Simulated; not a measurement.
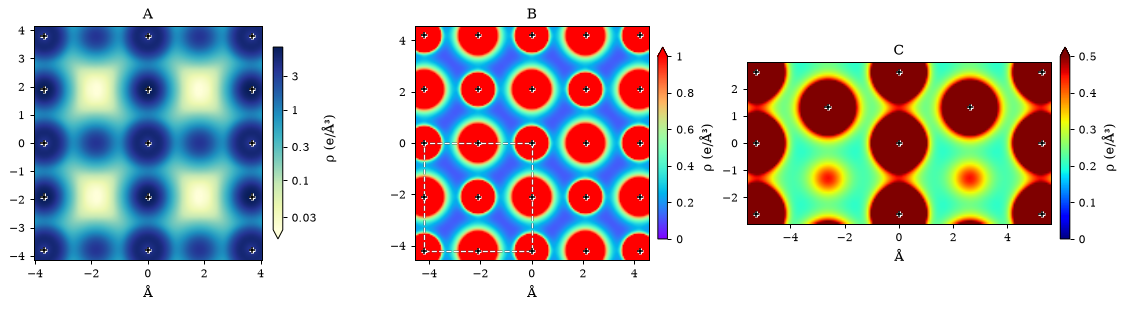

The valence electron density of 3 systems, each on a plane through atoms (crosses mark nuclei in the plane).

Computed with an electronic-structure code, DFT PBEsol, scalar-relativistic, plane waves, PAW.

System 1: MgO, the (001) plane of the conventional cell. Space group Fm-3m.

```
Mg O
1.0
     4.21426    0.00000    0.00000
     0.00000    4.21426    0.00000
     0.00000    0.00000    4.21426
Mg O
4 4
Cartesian
  0.0000 0.0000 0.0000
  2.1071 2.1071 0.0000
  2.1071 0.0000 2.1071
  0.0000 2.1071 2.1071
  2.1071 0.0000 0.0000
  0.0000 2.1071 0.0000
  0.0000 0.0000 2.1071
  2.1071 2.1071 2.1071
```

System 2: WO$_{3}$, the (100) plane of the conventional cell. Space group P6/mmm.

```xyz
12
Lattice="7.3895 0.0000 0.0000 -3.6947 6.3995 0.0000 0.0000 0.0000 3.7996" Properties=species:S:1:pos:R:3 pbc="T T T"
W     3.6947    0.0000    0.0000
W     1.8474    3.1997    0.0000
W    -1.8474    3.1997    0.0000
O     3.6947    0.0000    1.8998
O     1.8474    3.1997    1.8998
O    -1.8474    3.1997    1.8998
O     0.0000    2.7462    0.0000
O     5.0111    1.3731    0.0000
O     1.3165    5.0263    0.0000
O     3.6947    3.6533    0.0000
O    -1.3164    5.0263    0.0000
O     2.3783    1.3731    0.0000
```

System 3: Nb$_{3}$Sn, the (100) plane of the conventional cell. Space group Pm-3n.

```
Nb Sn
1.0
     5.25857    0.00000    0.00000
     0.00000    5.25857    0.00000
     0.00000    0.00000    5.25857
Nb Sn
6 2
Cartesian
  1.3146 0.0000 2.6293
  2.6293 3.9439 0.0000
  3.9439 0.0000 2.6293
  2.6293 1.3146 0.0000
  0.0000 2.6293 3.9439
  0.0000 2.6293 1.3146
  0.0000 0.0000 0.0000
  2.6293 2.6293 2.6293
```

> Which map belongs to which system?

Panel A is system 2, WO$_{3}$: the plane holds W and O. W–O (1.90 Å): the density is about 1.1 e/Å³ at the midpoint. Panel B is system 1, MgO: the plane holds Mg and O. Mg–O (2.11 Å): ρ at the midpoint is about 0.34 e/Å³. Panel C is system 3, Nb$_{3}$Sn: the plane holds Nb and Sn. Nb–Nb (2.63 Å): ρ is about 0.45 e/Å³ halfway.

Run times: 3 timed runs behind this (PBEsol cell relaxation; inputs of 2 to 12 atoms) took 4 to 54 s of wall time each, on 1 to 4 threads of various Arm Neoverse and Intel Xeon processors. Launch command of the longest: `dft run input.yaml --threads 4 --pin off --max-ram 10240MiB --backend cpu --events-out ev --progress --plain --runs-dir out`. The hosts were shared, and the program was a development build.
